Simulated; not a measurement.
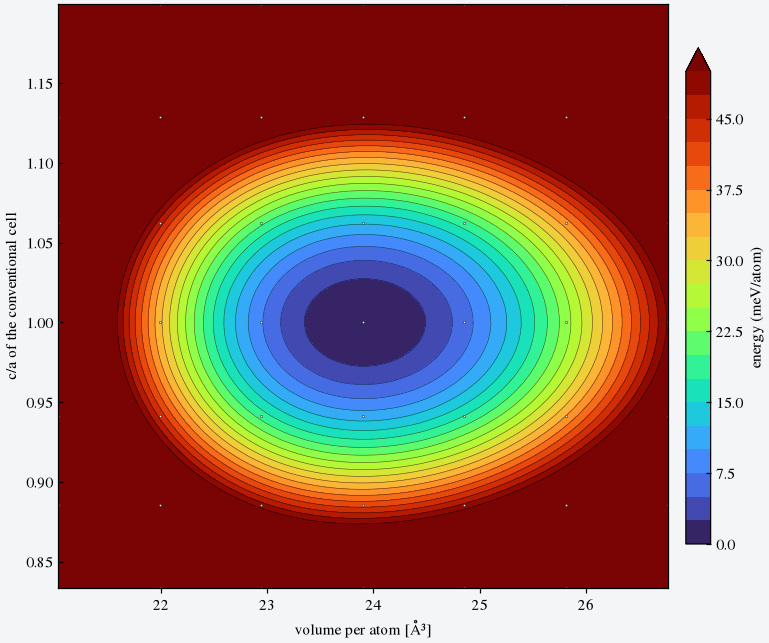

Ge (Fd-3m, No. 227; 2 atoms in the cell). The energy is mapped over volume and the cell's shape. First axis: volume per atom. Second axis: c/a of the conventional cell. Nothing is relaxed (symmetry fixes all fractional coordinates). Grid: 7 × 7 points. Points are written as (first, second). Energies are in meV/atom, from the lowest grid point. 4 points of the grid have a gap on the k-mesh. All numbers below come from DFT PBE, scalar-relativistic, plane waves, PAW. Settings: cutoff 420 eV, k-mesh 14×14×14, gaussian smearing 0.15 eV, no spin polarisation.

In the figure: filled contours, dots at the grid points, one colour for all values above the top of the scale. Between grid points the surface is interpolated.

Estimate the position of the minimum and the force constants in these coordinates.

Answer. The interpolated minimum is at volume per atom ≈ 23.90 Å³, c/a of the conventional cell ≈ 1.000. The curvatures there are about 0.031 eV/(Å³)² and 13 eV, with a cross term of about 0 eV/Å³ (per cell of 2 atoms). Round the minimum the two coordinates are nearly uncoupled.

Time and hardware: the run behind this (2 atoms in its input) needed 4.9 min of wall time on one thread of Intel Xeon 6975P-C (Granite Rapids). Launch command: `dft run input.yaml --threads 1 --pin off --max-ram 2048MiB --backend cpu --events-out ev --progress --plain --runs-dir out`. The host was shared, and the program was a development build.
